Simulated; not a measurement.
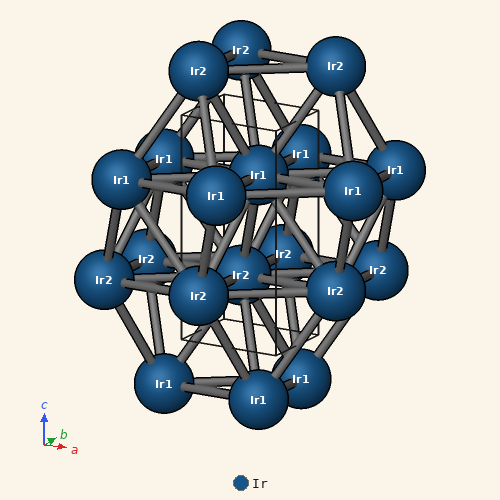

The system is Ir (P6_3/mmc, No. 194; 2 atoms in the cell); the picture shows the reference structure. 
- The energy is mapped over volume and a fixed ferromagnetic moment.
- Coordinates scanned: (1) volume per atom; (2) total spin moment of the cell, held fixed.
- Nothing is relaxed (shape and fractional coordinates fixed).
- Grid: 7 × 9 points.
- Points are written as (first, second).
- Energies: meV/atom, counted from the lowest grid point.
- The moment is held fixed and parallel; antiferromagnetic orders weren't tried.
- All numbers below come from an electronic-structure code, DFT LDA, scalar-relativistic, plane waves, PAW. Settings: cutoff 420 eV, k-mesh 21×21×12 in the order of the run's cell vectors, gaussian smearing 0.15 eV.

Its coordinates:

```
CELL_PARAMETERS angstrom
2.70524 0.00000 0.00000
-1.35262 2.34281 0.00000
0.00000 0.00000 4.38624
ATOMIC_POSITIONS crystal
Ir 0.66667 0.33333 0.75000
Ir 0.33333 0.66667 0.25000
```

Range: volume per atom from 11.40 to 16.40 Å³; total spin moment of the cell, held fixed from 0.0 to 1.6 μB.

Question: What will the energy surface look like?

Answer: The lowest grid point is at (13.90 Å³, 0.0 μB). It lies on the edge of the map, which is a mirror line here (the non-magnetic state). The highest grid point, (11.40 Å³, 1.6 μB), lies 1142 meV/atom above the lowest.

| second ↓, first → | 11.40 | 12.23 | 13.07 | 13.90 | 14.73 | 15.57 | 16.40 |
| --- | --- | --- | --- | --- | --- | --- | --- |
| 1.6 | 1142 | 586 | 295 | 192 | 219 | 339 | 521 |
| 1.4 | 1069 | 523 | 241 | 145 | 180 | 305 | 492 |
| 1.2 | 1007 | 470 | 196 | 107 | 146 | 276 | 468 |
| 1.0 | 956 | 426 | 158 | 74 | 119 | 253 | 448 |
| 0.8 | 914 | 390 | 127 | 48 | 96 | 233 | 432 |
| 0.6 | 881 | 362 | 103 | 27 | 79 | 218 | 419 |
| 0.4 | 857 | 341 | 86 | 12 | 66 | 208 | 410 |
| 0.2 | 842 | 328 | 75 | 3 | 58 | 201 | 404 |
| 0.0 | 836 | 324 | 71 | 0 | 55 | 199 | 402 |

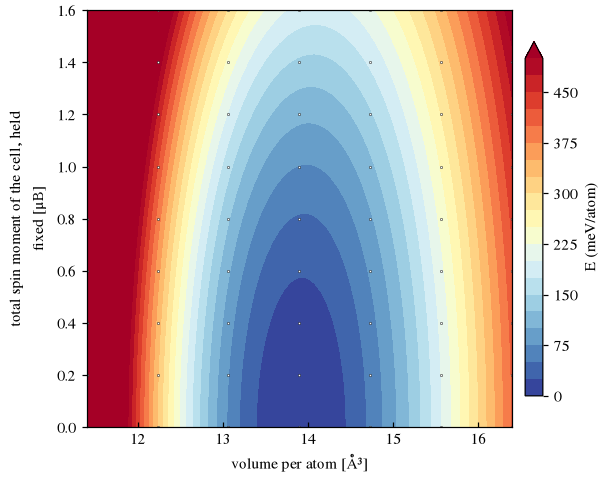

The picture shows filled contours, dots at the grid points, one colour for all values above the top of the scale. Between grid points the surface is interpolated.

Time for the 63 points that were run: 23 min on 2 threads of Arm Neoverse N1, on a shared host.

PAW datasets: the set soft_1.
